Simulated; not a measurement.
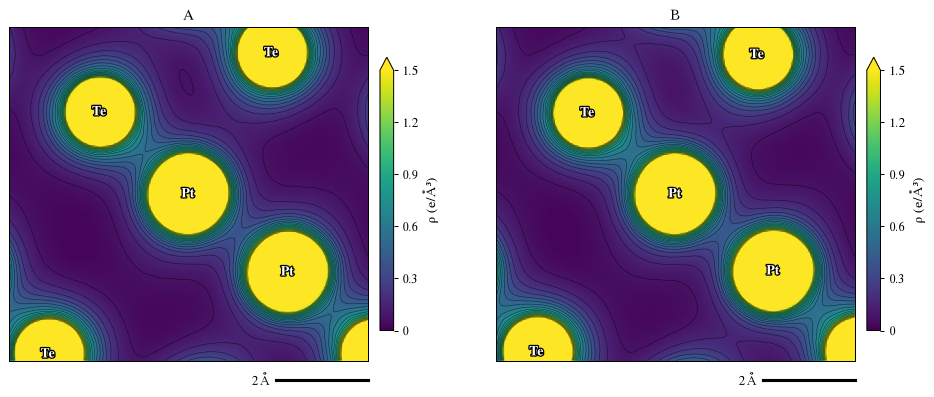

TePt. The valence charge density (pseudo) of two cells that differ in size, on the (101̄) plane of each (indices in the axes of the calculation cell), at one length scale and on one colour scale; one has 22.7 and the other 23.6 Å³ an atom.

All numbers below come from an electronic-structure code, Kohn-Sham DFT of a periodic cell, PBE, built-in PAW.

The density is the valence pseudo-density of a PAW calculation; it isn't the true density close to the nuclei.

### Which is the denser cell? Describe the effect of the change.

Panel B is the smaller cell, by 4 % in volume. From the larger cell to the smaller, Te–Pt goes from 2.63 to 2.59 Å, and the density at its midpoint from 0.53 to 0.56 e/Å³; the pressure goes from 0.0 to 5.0 GPa.

Time and hardware: of two timed runs behind this (PBE single point; inputs of 4 atoms), the shorter took 16 s of wall time and the longer 19 s, on one thread of Intel Xeon at 2.3 GHz. The hosts were shared, so the times are rough. The program was a development build.
